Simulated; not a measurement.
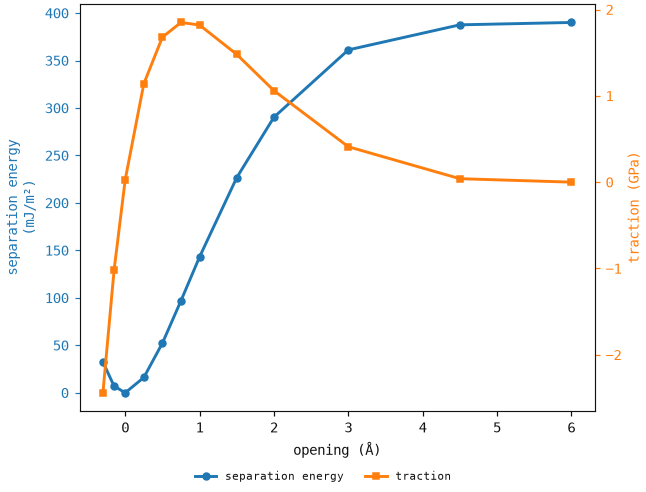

Calculation: rigid opening of a crystal across a plane by lengthening cell vector c along the normal, one cut a cell, unrelaxed, by plane-wave density functional theory with PAW datasets, free energies less that of the undisturbed cell; scalar-relativistic. Level: PBEsol, no spin polarisation.

wave cutoff 420 eV; k mesh 17×17×6; occupations Gaussian; smearing width 0.15 eV; k shift (0, 0, 0) (mesh steps); start relaxed; height of the cut 0 (fraction of cell vector c).

Structure:
```yaml
crystal:
  lattice:
    - [0.00000, -3.38795, 0.00000]
    - [0.00000, 0.00000, -3.38795]
    - [10.16385, 0.00000, 0.00000]
  atoms:
    - { symbol: Na, position: [0.00000, 0.00000, 0.83335] }
    - { symbol: Na, position: [0.00000, 0.00000, 0.16668] }
    - { symbol: Na, position: [0.00000, 0.00000, 0.50002] }
```

Caption: Separation energy and traction against opening for Na, space group Pm-3m (No. 221).

The energy levels off at about 390 mJ/m², the work of separating the two rigid halves, or 195 mJ/m² for each new face on average. The energy rises on both sides of the starting structure, which is therefore the lowest of these points. The separation energy is 32.4 mJ/m² at opening −0.30 Å and 390.1 mJ/m² at 6.00 Å; the lowest computed point is at opening 0.00 Å (0.0 mJ/m²), in a single well. The traction goes from −2.44 GPa at opening −0.30 Å to 0.00 GPa at 6.00 Å, not monotonically, with a high of 1.85 GPa at 0.75 Å. The greatest sampled traction is 1.85 GPa.

Time and hardware: 12 of the runs behind this (PBEsol single point; inputs of 3 atoms) took 7.6 to 14 s of wall time each (median 9.5 s), on one thread (processor not recorded). The program was a development build.
